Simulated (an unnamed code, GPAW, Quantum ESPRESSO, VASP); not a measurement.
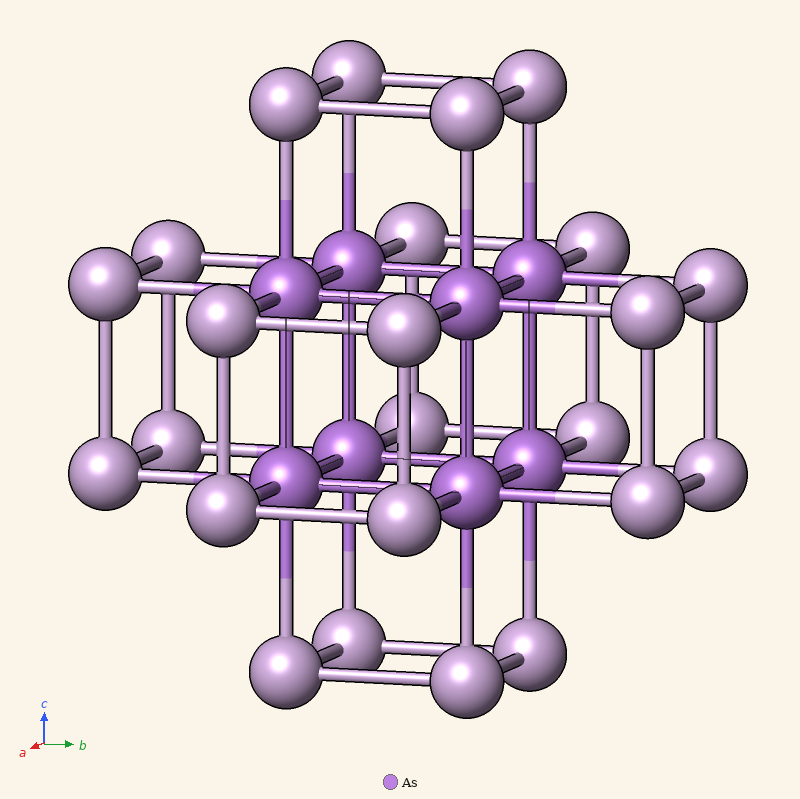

As, simple cubic (α-Po type), space group Pm-3m (No. 221), a = 2.704 Å, b = 2.704 Å, c = 2.704 Å, α = 90.00°, β = 90.00°, γ = 90.00° (19.76 Å³/atom). The crystal in a ball-and-stick representation, seen slightly off an axis. The conventional unit cell is drawn as a box. Bonded atoms from the next cells complete the picture, in fainter colours. The cell is a structure listed in the Materials Project. This isn't the form of As at room conditions, which is rhombohedral.

The cell was scaled uniformly, at fixed shape and fractional positions, in five programs or potential sets. Alike in all runs: functional PBE; k mesh 10 × 10 × 10 on the run's cell of 1 atom; occupations fermi-dirac, width 0.05 eV; no spin polarisation; no spin-orbit coupling.

Energies from VASP (PBE potentials, release 64 As):

| volume (Å³/atom) | E − E(lowest point) (meV/atom) |
| --- | --- |
| 18.578 | 43.83 |
| 18.973 | 25.02 |
| 19.368 | 11.84 |
| 19.764 | 3.67 |
| 20.159 | 0.00 |
| 20.554 | 0.40 |
| 20.949 | 4.48 |

Fit a third-order Birch-Murnaghan equation of state to these points.

V0 = 20.31 Å³/atom (a0 = 2.729 Å), B0 = 81.1 GPa and B0′ = 4.4. V0 lies 2.8 % above the volume of the cell as given.

The same fit in all programs:

```tsv
program	V0 (Å³/atom)	a0 (Å)	B0 (GPa)	B0′
VASP (PBE potentials, release 64 As)	20.31	2.729	81.1	4.4
GPAW (PAW data 1.2.1)	20.28	2.727	81.2	4.4
unnamed code (unnamed-code PAW soft_1)	20.28	2.727	80.6	4.3
unnamed-code LAPW (all-electron)	?	?	?	?
Quantum ESPRESSO (SSSP 1.3 efficiency)	20.30	2.728	81.0	4.3
```

What does unnamed-code LAPW (all-electron) give?

V0 = 20.27 Å³/atom, a0 = 2.727 Å, B0 = 80.7 GPa and B0′ = 4.3. The other rows span 20.28 to 20.31 Å³/atom and 80.6 to 81.2 GPa.

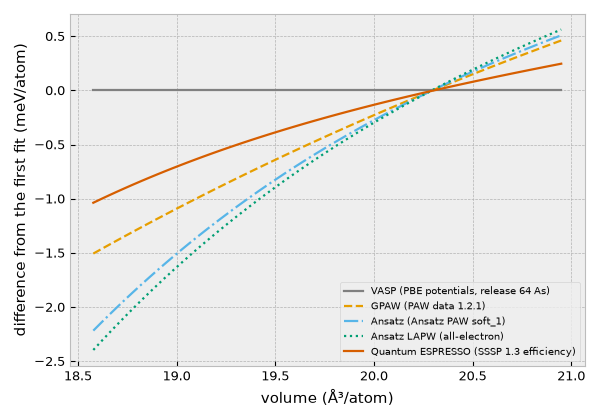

Each fitted curve, counted from its own minimum, less that of VASP (PBE potentials, release 64 As). With one functional throughout, the spread comes from potentials, basis sets and numerical settings; B0′ is uncertain by a few tenths over so narrow a range.

Wall times: PBE equation of state in the unnamed code (2 runs), 5.3 to 24 s each on one thread. The hosts were shared with other jobs. The unnamed code was a development build. Quantum ESPRESSO was version 7.5.
